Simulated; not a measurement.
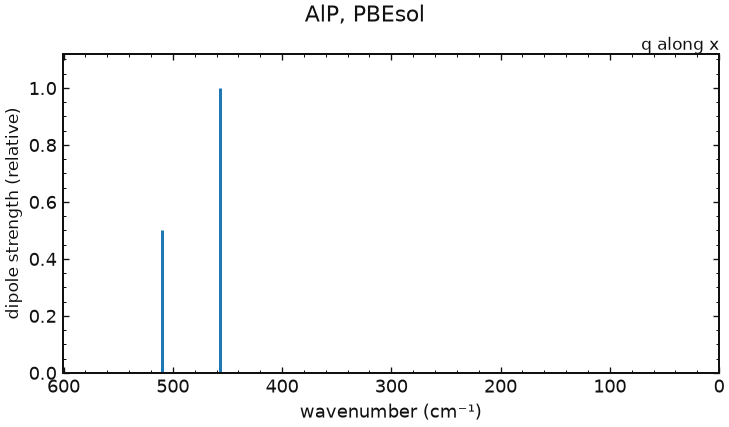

Caption: Polar optical modes, transverse and longitudinal, approaching the zone centre along x for AlP, space group F-43m (No. 216). The spectrum is scaled to its strongest line.

The transverse (TO, twofold) lines lie at 456.6 and the longitudinal (LO) ones at 509.8 cm⁻¹, the same along x, y and z by the cubic symmetry.

Method: optical phonons of an insulator on the approach to the zone centre along x, y and z with the field of polar modes, imaginary frequencies are negative; plane waves with PAW datasets. Level: PBEsol, no spin polarisation.

- wave cutoff: 420 eV
- k mesh: 10×10×10
- occupations: fixed
- pressure: 4 GPa

Structure:
```cif
data_structure
_symmetry_space_group_name_H-M 'P 1'
_symmetry_Int_Tables_number 1
_cell_length_a 3.8144
_cell_length_b 3.8144
_cell_length_c 3.8144
_cell_angle_alpha 60.000
_cell_angle_beta 60.000
_cell_angle_gamma 60.000
_cell_volume 39.24
loop_
_atom_site_label
_atom_site_type_symbol
_atom_site_fract_x
_atom_site_fract_y
_atom_site_fract_z
_atom_site_occupancy
Al1 Al 0.00000 0.00000 0.00000 1
P1 P 0.75000 0.75000 0.75000 1
```

A run of the PBEsol phonon calculation behind this took 71 s of wall time on one thread of Arm Neoverse N1. Launch command: `dft run input.yaml --threads 1 --pin off --max-ram 1228MiB --backend cpu --events-out ev --progress --plain --runs-dir out`. The host was shared, so the time is rough. The program was a development build.
